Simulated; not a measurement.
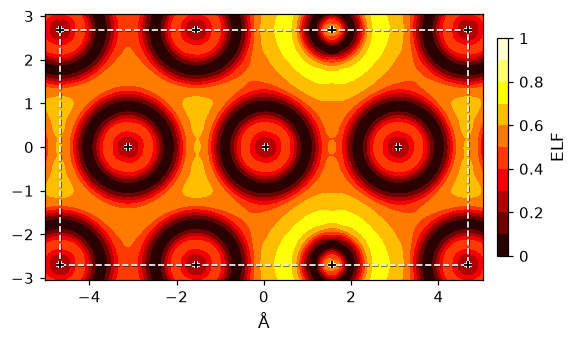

The ELF on a plane through atoms (crosses mark nuclei in the plane).

The calculation used an electronic-structure code, DFT PBEsol, scalar-relativistic, plane waves, PAW.

Candidates:
A. Mg$_{5}$Al, a = 5.38 Å, b = 9.35 Å, c = 5.39 Å, α = 90.00°, β = 108.92°, γ = 90.00°. Space group C2/m; a cell that goes back to a database of computed crystals (as listed there, or changed since), not necessarily the ambient phase; computed without spin polarisation.
B. Ba$_{2}$N, a = 3.86 Å, b = 3.86 Å, c = 21.83 Å, α = 90.00°, β = 90.00°, γ = 120.00°. Space group R-3m; changed on purpose from its base cell (volume × 0.94, shape and atoms relaxed); computed without spin polarisation.

**Which candidate gave the map?**

Candidate A: Mg$_{5}$Al on the (100) plane of the conventional cell, which holds Mg and Al. Mg–Mg (3.04 Å): the ELF reaches about 0.50 near the midpoint. Mg–Al (3.09 Å): the ELF peaks at about 0.70 in the valence shell of Al, 1.1 Å from its nucleus, and is about 0.60 at the midpoint.

Wall-clock times: PBEsol fixed-volume relaxation (3 atoms), 1.8 min; PBEsol cell relaxation (6 atoms), 2 min. They ran on one thread of Intel Xeon Platinum 8259CL (Skylake/Cascade Lake). Each time covers all that its run computed. The hosts were shared with other jobs. The program was a development build.
